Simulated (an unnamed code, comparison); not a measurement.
System: BaZrS₃ (distorted perovskite), space group Pnma (No. 62).

Computed with the unnamed code: density functional and related methods for the ideal system with static nuclei, beside a published experiment.

The measurement: powder XRD, Rietveld; iodine-catalysed solid-state synthesis at 600 C, quenched.

Settings: LDA: 420 eV, k mesh 4×4×4, own relaxed cell; PBE: 420 eV, k mesh 4×4×4, own relaxed cell; PBE+D3(BJ): 420 eV, k mesh 4×4×4, own relaxed cell; PBEsol: 420 eV, k mesh 4×4×4, own relaxed cell.

What does the calculation give for the lattice constant b (Pnma, standard setting) by several levels of theory beside the measured value? The cases: LDA; PBE; PBE+D3(BJ); PBEsol.

The measured value is 9.977 Å. Nearest: PBE+D3(BJ). From nearest to farthest: PBE+D3(BJ) 9.94 (−0.4 %); PBE 10.03 (+0.5 %); PBEsol 9.91 (−0.7 %); LDA 9.83 (−1.4 %) (values in Å). The measurement lies within the span of the levels: LDA falls short and PBE overshoots, the usual pattern of over- and underbinding.

```json
{"source": "LDA", "lattice constant (Å)": "9.83"}
{"source": "PBE", "lattice constant (Å)": "10.03"}
{"source": "PBE+D3(BJ)", "lattice constant (Å)": "9.94"}
{"source": "PBEsol", "lattice constant (Å)": "9.91"}
{"source": "measured", "lattice constant (Å)": "9.98"}
```

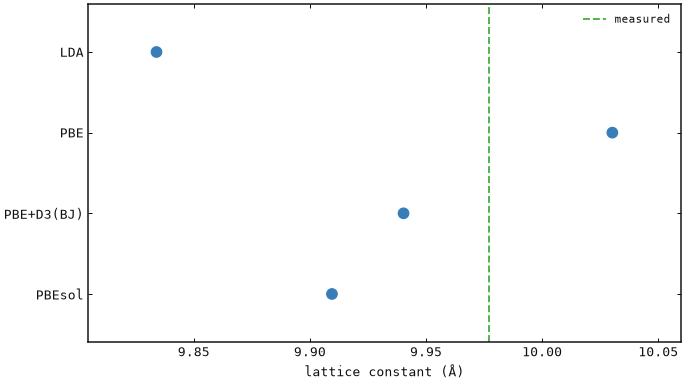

Keep in mind: about the measurement and the calculation: same quantity, the long axis in the same Pnma setting; room-temperature cell beside the static one.

Notes kept with the whole set of runs made for this paper; some concern runs or levels that aren't shown here:
- Levels not marked +SOC leave out spin-orbit coupling, which matters for the bands of elements this heavy.
- Cells, moduli and phonons were computed without spin-orbit coupling.
- No r2SCAN level is shown for this crystal: those runs are withheld from this collection, and values built on them are left out with them.
- Finished on this crystal but giving none of the quantities compared: PBEsol+SOC.

Wall times with 20 atoms in the input, where recorded: PBEsol single point, 33 s on 4 threads; PBE single point (2 runs), 17 to 84 s each on 8 threads; PBE+D3(BJ) cell relaxation, 2 min on 8 threads; PBE cell relaxation, 2.4 min on 8 threads; LDA cell relaxation, 2.6 min on 8 threads; PBEsol cell relaxation, 6.4 min on 4 threads; PBE single point with spin-orbit coupling, 9.9 min on 8 threads. They ran on Intel Xeon Platinum 8259CL (Skylake/Cascade Lake) or Intel Xeon at 2.5 GHz (Skylake/Cascade Lake). Each time covers all that its run computed. The hosts were shared with other jobs. The unnamed code was a development build.
